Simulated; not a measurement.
Start from this file.

```
Co O
1.0
     3.05050    0.00000    0.00000
    -1.52525    2.64181    0.00000
     0.00000    0.00000    5.25353
Co O
2 2
Direct
  0.33333 0.66667 0.00950
  0.66667 0.33333 0.50950
  0.33333 0.66667 0.36550
  0.66667 0.33333 0.86550
```

Q: Interpret the file: composition, symmetry and coordination.

A: The material is CoO. The lattice is primitive hexagonal and the space group P6_3mc (No. 186). It belongs to the family called wurtzite. With Z = 2, the cell contains 2 Co, 2 O. The polyhedra are CoO4 tetrahedra; they share corners. Co is coordinated by four O in a tetrahedral arrangement at 1.87 to 1.92 Å. O is coordinated by four Co in a tetrahedral arrangement at 1.87 to 1.92 Å. The bonds build a three-dimensional framework.

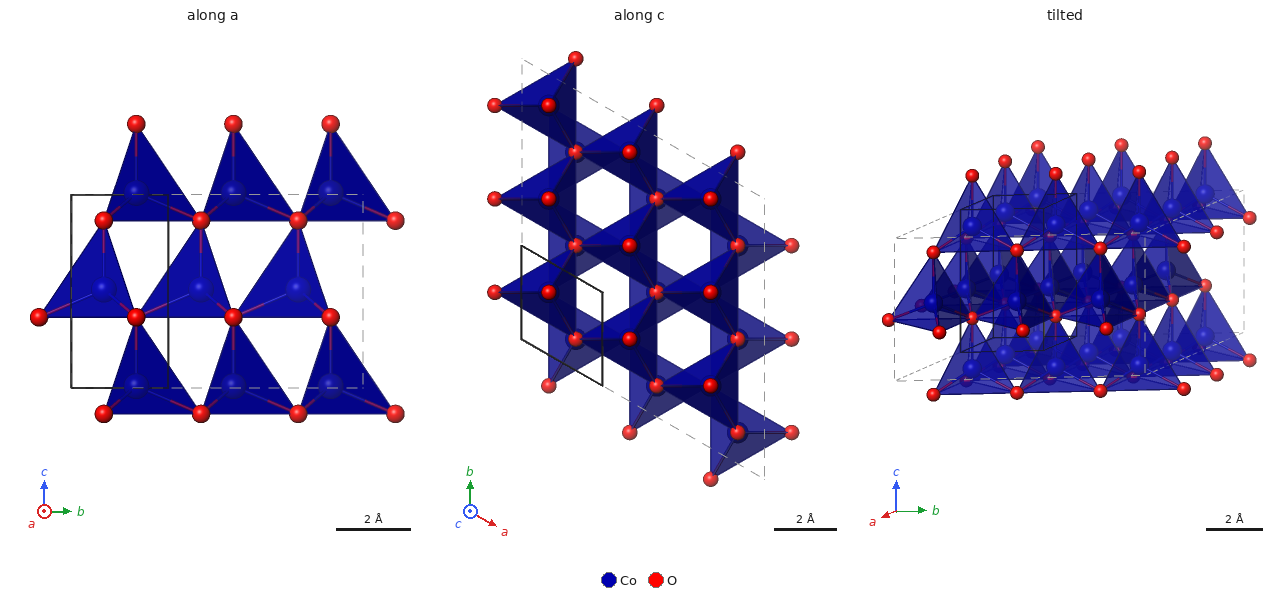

The figure gives a polyhedral picture of the atoms, viewed along the a axis, along the c axis and slightly off an axis. One conventional unit cell is drawn solid; the view covers 3×3×1 cells. Some neighbours outside the box are added.

It goes back to a structure listed in the Materials Project. Earlier steps of the study, as a rule a relaxation of our own, may have changed the cell and positions, so they can lie some per cent off the listed ones. It went into a calculation with the program.

Time and hardware: a run of the calculation behind this (4 atoms in its input, 2 SCF iterations) took 3.9 min on one thread of Intel Xeon Platinum 8375C (Ice Lake), with a peak memory of 1.2 GiB. Launch command: `dft run input.yaml --threads 1 --pin off --max-ram 2560MiB --backend cpu --events-out ev --progress --plain --runs-dir out`. The host was shared with other jobs. The program was a development build.
